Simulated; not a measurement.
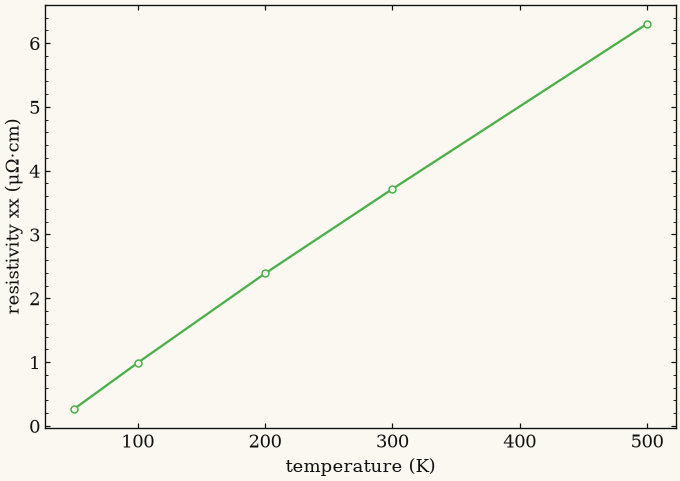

Plotted: resistivity xx against temperature.

Method: plane-wave density functional theory, PAW datasets, Methfessel-Paxton smearing 0.2 eV: resistivity and Hall coefficient from the Boltzmann equation with scattering by harmonic phonons alone, displaced supercell. Level: PBEsol, no spin polarisation.

### For which of these solids was it computed?
A. SnSb, R-3m (No. 166), 28.2 Å³/atom
B. ZnPt, P4/mmm (No. 123), 14.0 Å³/atom
C. ZrC, Fm-3m (No. 225), 12.7 Å³/atom

B, ZnPt: resistivity xx from 0.265 μΩ·cm to 6.302 μΩ·cm. The others give: SnSb, resistivity xx from 0.9 μΩ·cm to 16.7 μΩ·cm; ZrC, resistivity xx from 0.1 μΩ·cm to 33.3 μΩ·cm.

For SnSb, limits of the calculation: no spin-orbit coupling, which matters for these elements; not converged in the fine mesh; small supercell, couplings not converged in it.

For ZnPt, limits of the calculation: no spin-orbit coupling, which matters for these elements; not converged in the fine mesh; small supercell, couplings not converged in it.

For ZrC, limits of the calculation: not converged in the fine mesh; small supercell, couplings not converged in it.

Timing: 3 timed runs behind this (PBEsol phonon) took 40 s to 3.7 min of wall time each, on 8 threads of various Arm Neoverse and Intel Xeon processors. Launch command: `dft run input.yaml --threads 8 --pin off --max-ram 15360MiB --backend cpu --events-out ev --progress --plain --runs-dir out`. The hosts were shared, so the times are rough. The program was a development build.
